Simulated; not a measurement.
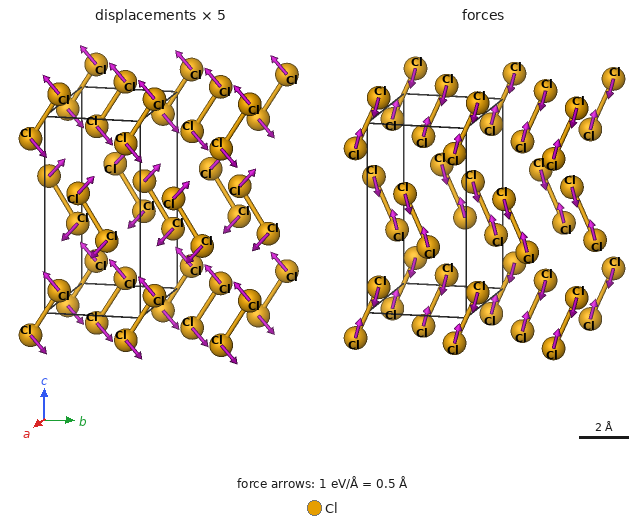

Left: a symmetric starting cell of Cl (made from another compound by putting Cl in place of I), with purple arrows for the displacements applied to it (without the part that the change of the cell carries along). Right: the displaced structure with the computed forces. Besides, the cell is strained by +3.8 % along b, −0.8 % along a, −3.6 % along c (volume −0.7 %). A ball-and-stick model of the conventional cell (2 times the calculation's cell), repeated 1 × 2 × 1 with one cell outlined, seen slightly off an axis. Lengths and directions refer to the drawn axes.

The calculation used DFT PBEsol, scalar-relativistic, plane waves, PAW. Set-up: plane-wave cutoff 420 eV; k-point mesh 10 × 10 × 6; occupations gaussian; smearing width 0.02 eV; no spin polarisation.

**How do the forces relate to the distortion?**

Atoms are displaced by 0.21 Å relative to the cell. No relaxation follows. The starting cell wasn't computed here and needn't be at equilibrium, so the pressure needn't be due to the change alone. The pressure is −4.1 GPa (not all of it need come from the change, since the unchanged cell can be under pressure at this level too). The principal stresses (compression positive) are 1.6 GPa along a, −3.7 GPa along b, −10.1 GPa along c. The largest forces, 1.8 eV/Å, act on 4 Cl atoms of the calculation's cell. The forces point partly back along the displacements (cosine −0.55). Among the bonded contacts that change: Cl–Cl 2.271 → 2.376 Å. The space group stays Cmce (No. 64).

The PBEsol single point behind this (4 atoms in its input) took 24 s of wall time on one thread (processor not recorded). Launch command: `dft run input.yaml --threads 1 --pin off --max-ram 1331MiB --backend cpu --events-out ev --progress --plain --runs-dir out`. The program was a development build.
